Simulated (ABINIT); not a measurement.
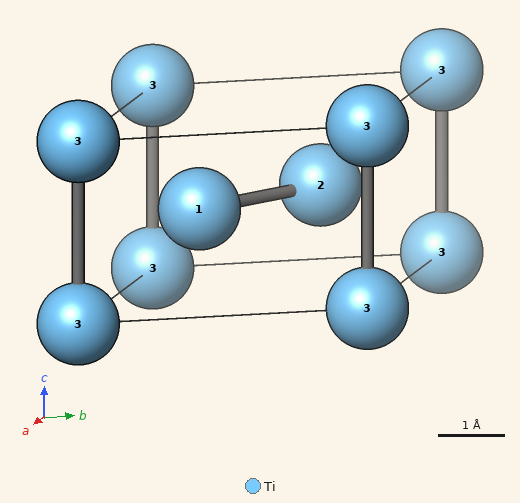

Figure 1. The structure (ball-and-stick view of the cell of the calculation, seen slightly off an axis; atoms are numbered from 1 in the order of the input).

Ti: single-point calculation

The run: single-point calculation of Ti (P6/mmm, 3 atoms in the cell). Method and program: Kohn-Sham DFT of a periodic cell, RPBE, SG15 NC PBE v1.2, no spin polarisation (ABINIT 10.8.3).

The structure derives from a Materials Project entry.

The input
```
# Pseudopotentials
pp_dirpath "./"
pseudos "Ti_ONCV_PBE-1.2.upf"

# Structure
acell 8.6310875383 8.6310875383 5.3408276316
rprim
     1.0000000000     0.0000000000     0.0000000000
    -0.5000000000     0.8660254038     0.0000000000
     0.0000000000     0.0000000000     1.0000000000
ntypat 1
znucl 22
natom 3
typat 1 1 1
xcart
     2.2836874155     1.3184875438     1.4131221350
    -0.0000000002     2.6369750881     1.4131221350
     0.0000000000     0.0000000000     0.0000000000 Angstrom

# Plane-wave basis
ecut 26.0

# k points
kptopt 1
ngkpt 7 7 9
nshiftk 1
shiftk 0.0 0.0 0.0

# Exchange and correlation
ixc 15

# Bands and occupations
nband 22
occopt 6
tsmear 0.1 eV

# SCF cycle
nstep 100
tolvrs 1.0e-5

# Output
iomode 3
prtwf 0
prtden 0
prteig 0
prtebands 0
enunit 2
```

Launch command:
```bash
abinit run.abi > log 2>&1
```

What the program printed
```
.Version 10.8.3 of ABINIT
 Symmetries : space group P6/m m m (#191); Bravais hP (primitive hexag.)
================================================================================
 Values of the parameters that define the memory need of the present run
     intxc =       0    ionmov =       0      iscf =       7    lmnmax =       6
     lnmax =       6     mgfft =      40  mpssoang =       3    mqgrid =    3001
     natom =       3  nloc_mem =       1    nspden =       1   nspinor =       1
    nsppol =       1      nsym =      24    n1xccc =       0    ntypat =       1
    occopt =       6   xclevel =       2
       mpw =        2198          nfft =       43200          nkpt =          40
================================================================================
================================================================================

--------------------------------------------------------------------------------
------------- Echo of variables that govern the present computation ------------
--------------------------------------------------------------------------------
 -outvars: echo values of preprocessed input variables --------
            acell      8.6310875383E+00  8.6310875383E+00  5.3408276316E+00 Bohr
              amu      4.78800000E+01
             ecut      2.60000000E+01 Hartree
           enunit           2
              ixc          15
         kptrlatt        7    0    0      0    7    0      0    0    9
          kptrlen      4.80674487E+01
            natom           3
            nband          22
            ngfft          40      40      27
             nkpt          40
            nstep         100
             nsym          24
           ntypat           1
           occopt           6
           prtden           0
        prtebands           0
           prteig           0
            prtwf           0
            rprim      1.0000000000E+00  0.0000000000E+00  0.0000000000E+00
                      -5.0000000000E-01  8.6602540380E-01  0.0000000000E+00
                       0.0000000000E+00  0.0000000000E+00  1.0000000000E+00
          spgroup         191
           tolvrs      1.00000000E-05
           tsmear      3.67493222E-03 Hartree
            typat      1  1  1
           xangst      2.2836874145E+00  1.3184875444E+00  1.4131221350E+00
                       7.8033186083E-10  2.6369750875E+00  1.4131221350E+00
                       7.8033168281E-10  1.3134130439E-09  9.5679697434E-10
            xcart      4.3155437706E+00  2.4915803593E+00  2.6704138176E+00
                       1.4746135043E-09  4.9831607162E+00  2.6704138176E+00
                       1.4746131679E-09  2.4819909432E-09  1.8080842396E-09
             xred      6.6666666700E-01  3.3333333367E-01  5.0000000034E-01
                       3.3333333367E-01  6.6666666700E-01  5.0000000034E-01
                       3.3687426922E-10  3.3205042419E-10  3.3854008485E-10
            znucl       22.00000

================================================================================

 chkinp: Checking input parameters for consistency.

================================================================================
== DATASET  1 ==================================================================

--- !DatasetInfo
iteration_state: {dtset: 1, }
dimensions: {natom: 3, nkpt: 40, mband: 22, nsppol: 1, nspinor: 1, nspden: 1, mpw: 2198, }
cutoff_energies: {ecut:  26.0, pawecutdg:  -1.0, }
electrons: {nelect:   3.60000000E+01, charge:   0.00000000E+00, occopt:   6.00000000E+00, tsmear:   3.67493222E-03, }
meta: {optdriver: 0, ionmov: 0, optcell: 0, iscf: 7, paral_kgb: 0, }
...

 Exchange-correlation functional for the present dataset will be:
  GGA: RPBE functional - ixc=15
  Hammer, L. B. Hansen, and J. K. Norskov, PRB 59, 7413 (1999)

 Real(R)+Recip(G) space primitive vectors, cartesian coordinates (Bohr,Bohr^-1):
 R(1)=  8.6310875  0.0000000  0.0000000  G(1)=  0.1158603  0.0668919  0.0000000
 R(2)= -4.3155438  7.4747411  0.0000000  G(2)=  0.0000000  0.1337839  0.0000000
 R(3)=  0.0000000  0.0000000  5.3408276  G(3)=  0.0000000  0.0000000  0.1872369
 Unit cell volume ucvol=  3.4456427E+02 bohr^3
 Angles (23,13,12)=  9.00000000E+01  9.00000000E+01  1.20000000E+02 degrees

 getcut: wavevector=  0.0000  0.0000  0.0000  ngfft=  40  40  27
         ecut(hartree)=     26.000   => boxcut(ratio)=   2.01903

--- Pseudopotential description ------------------------------------------------
- pspini: atom type   1  psp file is ./Ti_ONCV_PBE-1.2.upf
12 -101130 2 -1 602                           pspcod,pspxc,lmax,lloc,mmax
     nproj     2     2     2

   2.41307433E+03                                ecore*ucvol(ha*bohr**3)
--------------------------------------------------------------------------------

================================================================================

--- !BeginCycle
iteration_state: {dtset: 1, }
solver: {iscf: 7, nstep: 100, nline: 4, wfoptalg: 0, }
tolerances: {tolvrs: 1.00E-05, }
...

     iter   Etot(hartree)      deltaE(h)  residm     vres2
 ETOT  1  -173.01858874769    -1.730E+02 9.490E-02 5.663E+01
 ETOT  2  -173.07663522164    -5.805E-02 1.601E-02 2.448E+02
 ETOT  3  -173.03311600392     4.352E-02 8.467E-03 4.441E+02
 ETOT  4  -173.14272104080    -1.096E-01 7.007E-03 2.379E+01
 ETOT  5  -173.14860118628    -5.880E-03 2.787E-03 3.879E+00
 ETOT  6  -173.14944034952    -8.392E-04 1.329E-03 8.733E-01
 ETOT  7  -173.14968639694    -2.460E-04 1.884E-03 3.991E-05
 ETOT  8  -173.14969173683    -5.340E-06 6.299E-04 2.907E-04
 ETOT  9  -173.14969353028    -1.793E-06 1.160E-03 1.726E-04
 ETOT 10  -173.14969415480    -6.245E-07 6.047E-04 9.521E-06

 At SCF step   10       vres2   =  9.52E-06 < tolvrs=  1.00E-05 =>converged.

 Cartesian components of stress tensor (hartree/bohr^3)
  sigma(1 1)= -1.43295017E-04  sigma(3 2)=  0.00000000E+00
  sigma(2 2)= -1.43295018E-04  sigma(3 1)=  0.00000000E+00
  sigma(3 3)= -1.29526526E-04  sigma(2 1)=  0.00000000E+00

--- !ResultsGS
iteration_state: {dtset: 1, }
comment   : Summary of ground state results
lattice_vectors:
- [  8.6310875,   0.0000000,   0.0000000, ]
- [ -4.3155438,   7.4747411,   0.0000000, ]
- [  0.0000000,   0.0000000,   5.3408276, ]
lattice_lengths: [   8.63109,    8.63109,    5.34083, ]
lattice_angles: [ 90.000,  90.000, 120.000, ] # degrees, (23, 13, 12)
lattice_volume:   3.4456427E+02
convergence: {deltae: -6.245E-07, res2:  9.521E-06, residm:  6.047E-04, diffor: null, }
etotal    :  -1.73149694E+02
entropy   :   0.00000000E+00
fermie    :   3.14297765E-01
cartesian_stress_tensor: # hartree/bohr^3
- [ -1.43295017E-04,   0.00000000E+00,   0.00000000E+00, ]
- [  0.00000000E+00,  -1.43295018E-04,   0.00000000E+00, ]
- [  0.00000000E+00,   0.00000000E+00,  -1.29526526E-04, ]
pressure_GPa:   4.0809E+00
xred      :
- [  6.6667E-01,   3.3333E-01,   5.0000E-01, Ti]
- [  3.3333E-01,   6.6667E-01,   5.0000E-01, Ti]
- [  3.3687E-10,   3.3205E-10,   3.3854E-10, Ti]
cartesian_forces: # hartree/bohr
- [  2.07980374E-29,   1.20077525E-29,  -0.00000000E+00, ]
- [  2.07980374E-29,   1.20077525E-29,  -0.00000000E+00, ]
- [ -4.15960748E-29,  -2.40155050E-29,  -0.00000000E+00, ]
force_length_stats: {min:   2.40155050E-29, max:   4.80310100E-29, mean:   3.20206733E-29, }
...

 Integrated electronic density in atomic spheres:
 ------------------------------------------------
 Atom  Sphere_radius  Integrated_density
    1        2.00000          9.56584591
    2        2.00000          9.56584591
    3        2.00000          9.46098022
================================================================================

 ----iterations are completed or convergence reached----

 Mean square residual over all n,k,spin=   48.742E-07; max=  60.465E-05
 reduced coordinates (array xred) for    3 atoms
       0.666666667004      0.333333333665      0.500000000339
       0.333333333670      0.666666666999      0.500000000339
       0.000000000337      0.000000000332      0.000000000339
 rms dE/dt=  2.5387E-28; max dE/dt=  0.0000E+00; dE/dt below (all hartree)
    1      -0.000000000000      0.000000000000      0.000000000000
    2      -0.000000000000      0.000000000000      0.000000000000
    3       0.000000000000      0.000000000000      0.000000000000

 cartesian coordinates (angstrom) at end:
    1      2.28368741451967     1.31848754440447     1.41312213500000
    2      0.00000000078033     2.63697508749553     1.41312213500000
    3      0.00000000078033     0.00000000131341     0.00000000095680

 cartesian forces (hartree/bohr) at end:
    1      0.00000000000000     0.00000000000000    -0.00000000000000
    2      0.00000000000000     0.00000000000000    -0.00000000000000
    3     -0.00000000000000    -0.00000000000000    -0.00000000000000
 frms,max,avg= 1.9608578E-29 4.1596075E-29   0.000E+00  0.000E+00  0.000E+00 h/b

 cartesian forces (eV/Angstrom) at end:
    1      0.00000000000000     0.00000000000000    -0.00000000000000
    2      0.00000000000000     0.00000000000000    -0.00000000000000
    3     -0.00000000000000    -0.00000000000000    -0.00000000000000
 frms,max,avg= 1.0083136E-27 2.1389562E-27   0.000E+00  0.000E+00  0.000E+00 e/A
 length scales=  8.631087538300  8.631087538300  5.340827631600 bohr
              =  4.567374827479  4.567374827479  2.826244268086 angstroms
 Fermi (or HOMO) energy (hartree) =   0.31430   Average Vxc (hartree)=  -0.42322
 Eigenvalues (hartree) for nkpt=  40  k points:
 kpt#   1, nband= 22, wtk=  0.00227, kpt=  0.0000  0.0000  0.0000 (reduced coord)
  -1.77729   -1.76769   -1.76157   -0.90759   -0.90759   -0.90350   -0.90350   -0.89322
  -0.88594   -0.88295   -0.88159   -0.88159    0.09059    0.24259    0.28790    0.28790
   0.29100    0.29100    0.31401    0.33985    0.36204    0.37217
      occupation numbers for kpt#   1
   2.00000    2.00000    2.00000    2.00000    2.00000    2.00000    2.00000    2.00000
   2.00000    2.00000    2.00000    2.00000    2.00000    2.00000    2.00000    2.00000
   2.00000    2.00000    1.13260    0.00000    0.00000    0.00000
 prteigrs : prtvol=0 or 1, do not print more k-points.

 Fermi (or HOMO) energy (eV) =   8.55248   Average Vxc (eV)= -11.51645
 Eigenvalues (   eV  ) for nkpt=  40  k points:
 kpt#   1, nband= 22, wtk=  0.00227, kpt=  0.0000  0.0000  0.0000 (reduced coord)
 -48.36239  -48.10132  -47.93482  -24.69692  -24.69692  -24.58541  -24.58541  -24.30567
 -24.10776  -24.02642  -23.98929  -23.98929    2.46519    6.60124    7.83407    7.83407
   7.91841    7.91841    8.54462    9.24777    9.85150   10.12729
 prteigrs : prtvol=0 or 1, do not print more k-points.

--- !EnergyTerms
iteration_state     : {dtset: 1, }
comment             : Components of total free energy in Hartree
kinetic             :  6.59026053240799E+01
hartree             :  3.47729157583209E+01
xc                  : -2.15853208481191E+01
Ewald energy        : -1.28112254735951E+02
psp_core            :  7.00326343642813E+00
local_psp           : -1.14461232296087E+02
non_local_psp       : -1.66697183930889E+01
internal            : -1.73149741754418E+02
'-kT*entropy'       :  4.75996149054961E-05
total_energy        : -1.73149694154803E+02
total_energy_eV     : -4.71164320601981E+03
band_energy         : -2.37023614373883E+01
...

 Cartesian components of stress tensor (hartree/bohr^3)
  sigma(1 1)= -1.43295017E-04  sigma(3 2)=  0.00000000E+00
  sigma(2 2)= -1.43295018E-04  sigma(3 1)=  0.00000000E+00
  sigma(3 3)= -1.29526526E-04  sigma(2 1)=  0.00000000E+00

-Cartesian components of stress tensor (GPa)         [Pressure=  4.0809E+00 GPa]
- sigma(1 1)= -4.21588497E+00  sigma(3 2)=  0.00000000E+00
- sigma(2 2)= -4.21588499E+00  sigma(3 1)=  0.00000000E+00
- sigma(3 3)= -3.81080197E+00  sigma(2 1)=  0.00000000E+00

== END DATASET(S) ==============================================================
================================================================================

 -outvars: echo values of variables after computation  --------
            acell      8.6310875383E+00  8.6310875383E+00  5.3408276316E+00 Bohr
           etotal     -1.7314969415E+02
            fcart      2.0798037414E-29  1.2007752499E-29 -0.0000000000E+00
                       2.0798037414E-29  1.2007752499E-29 -0.0000000000E+00
                      -4.1596074828E-29 -2.4015504999E-29 -0.0000000000E+00
            rprim      1.0000000000E+00  0.0000000000E+00  0.0000000000E+00
                      -5.0000000000E-01  8.6602540380E-01  0.0000000000E+00
                       0.0000000000E+00  0.0000000000E+00  1.0000000000E+00
           strten     -1.4329501743E-04 -1.4329501815E-04 -1.2952652636E-04
                       0.0000000000E+00  0.0000000000E+00  0.0000000000E+00
           xangst      2.2836874145E+00  1.3184875444E+00  1.4131221350E+00
                       7.8033186083E-10  2.6369750875E+00  1.4131221350E+00
                       7.8033168281E-10  1.3134130439E-09  9.5679697434E-10
             xred      6.6666666700E-01  3.3333333367E-01  5.0000000034E-01
                       3.3333333367E-01  6.6666666700E-01  5.0000000034E-01
                       3.3687426922E-10  3.3205042419E-10  3.3854008485E-10
 Calculation completed.
```

Key numbers

- outcome: converged
- space group (tolerance 0.01 Å): P6/mmm (191)
- electrons treated: 36
- free energy: −4711.6432 eV
- Fermi energy: 8.552 eV
- gap on the k-point mesh: none (metallic)
- pressure: 4.08 GPa
- largest force (length of the vector): under 0.001 eV/Å
- hardware: 1 thread of Arm Neoverse V2, 24 GiB of memory available, shared host
- wall time: 44 s
- peak memory: 0.09 GiB
